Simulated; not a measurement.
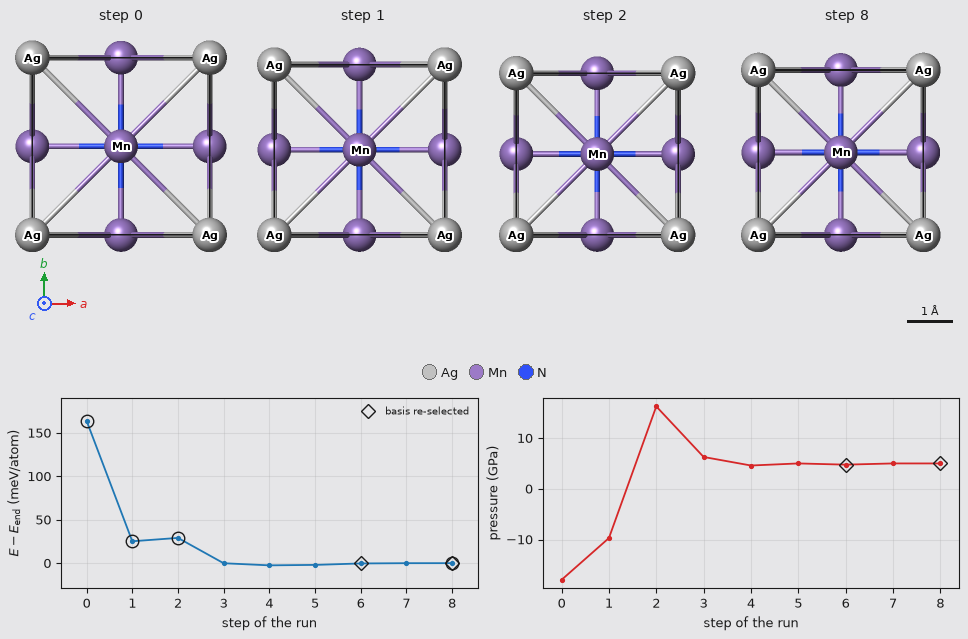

Frames of a relaxation of a crystal of Mn3AgN (set up in Pm-3m), marked on the history of the run. A ball-and-stick model of the cell of the calculation, seen along the c axis.

The run lets cell and atoms move.

The calculation used Kohn-Sham DFT of a periodic cell, LDA, built-in PAW.

The input:
```yaml
crystal:
  lattice:
    - [4.0195, 0.0, 0.0]
    - [0.0, 4.0195, 0.0]
    - [0.0, 0.0, 4.0195]
  atoms:
    - { symbol: Ag, position: [0.0, 0.0, 0.0] }
    - { symbol: Mn, position: [0.5, 0.5, 0.0], spin: 4.0 }
    - { symbol: Mn, position: [0.5, 0.0, 0.5], spin: 4.0 }
    - { symbol: Mn, position: [0.0, 0.5, 0.5], spin: 4.0 }
    - { symbol: "N", position: [0.5, 0.5, 0.5] }
hamiltonian:
  xc: lda
  pseudopotentials: { kind: paw }
magnetization:
  spin_polarized: true
kpoints:
  mp_grid: { grid: [5, 5, 5] }
scf:
  occupations: { method: fermi_dirac, width: 0.05 }
output:
  forces: true
  stress: true
  eigenvalues: true
relax:
  f_tol: 0.01
  max_steps: 40
  cell: { stress_tol: 0.05, p_target: 5.0 }
```

Command:
```bash
dft run input.yaml --threads 2 --pin off --max-ram 5632MiB --backend cpu --events-out ev --progress --plain --runs-dir out
```

Question: Describe the path.

Answer: The atoms keep their places relative to the cell (all moves are under 0.005 Å). Cell: a = b = c 4.019 → 3.740 Å (−6.9 %). Volume −19.4 %. Some distances before and after: Ag–Mn 2.842 → 2.645 Å, Mn–Mn 2.842 → 2.645 Å, Mn–N 2.010 → 1.870 Å. The space group stays Pm-3m (No. 221). After 6 accepted moves (8 points after the start) the energy has fallen by 164 meV per atom. With the target pressure of 5 GPa, the enthalpy E + pV changes by −243 meV per atom. All forces vanish by symmetry, so only the cell relaxes. Pressure: −17.95 GPa at the start and 5.00 GPa at the end. The SCF was repeated twice at an unchanged geometry on a basis and grid sized afresh for the cell, which shifted the energy by 1.7 meV per atom at most. The program noted that the starting moments weren't kept. The run may lie on a higher electronic state than the lowest, so the end point isn't shown to be the ground-state structure. From step 0 to 1: volume −11.2 %, energy −139 meV per atom. From step 1 to 2: volume −14.5 %, energy +3.9 meV per atom. From step 2 to 8: volume +6.1 %, energy −29.1 meV per atom.

| step | E − E(0), meV/atom | pressure, GPa | volume, Å³/atom | note |
| --- | --- | --- | --- | --- |
| 0 | 0.00 | -17.95 | 12.988 |  |
| 1 | -138.64 | -9.71 | 11.530 |  |
| 2 | -134.76 | 16.25 | 9.863 |  |
| 3 | -163.93 | 6.28 | 10.418 |  |
| 4 | -166.36 | 4.59 | 10.493 |  |
| 5 | -165.84 | 5.00 | 10.475 |  |
| 6 | -164.18 | 4.76 | 10.475 | same geometry, new basis |
| 7 | -163.87 | 5.00 | 10.464 |  |
| 8 | -163.84 | 5.00 | 10.464 | same geometry, new basis |

Limits of the set-up: only the magnetic order of this start and cell was tried (total moment 4.5 μB per cell).

The LDA cell relaxation behind this (5 atoms in its input) took 26 s on 2 threads of Arm Neoverse V2, with a peak memory of 0.37 GiB. The host was shared with other jobs. The program was a development build.
